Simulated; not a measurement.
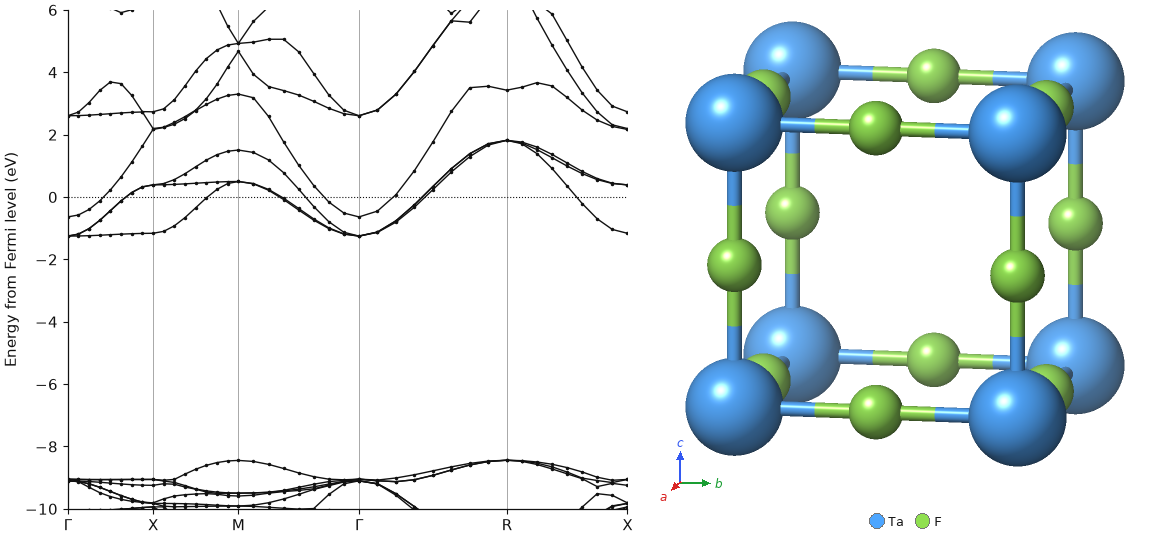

Band structure, beside the structure. Energies are counted from the Fermi level.

System: TaF3, space group Pm-3m (No. 221), 4 atoms in the cell; cubic a = 3.901 Å.

Method: LDA, all-electron LAPW, no spin polarisation, no spin-orbit coupling, 7×7×7 k mesh, Fermi-Dirac smearing of 0.05 eV.

Q: Metal, semiconductor or insulator?

A: A metal: 4 bands cross the Fermi level along this path.

Q: On which lines of the path do bands cross the Fermi level?

A: Bands cross the Fermi level on every line of the path.

Spin-orbit coupling is left out, which matters for Ta. The cell is at 16 GPa in this functional. Bands are joined in order of energy, so crossings between the computed points show as kinks or gaps.

Run time: the LDA band structure behind this (4 atoms in its input) took 21 s of wall time on 2 threads of Arm Neoverse V2, with a peak memory of 0.44 GiB. The host was shared, so the time is rough. The program was a development build.
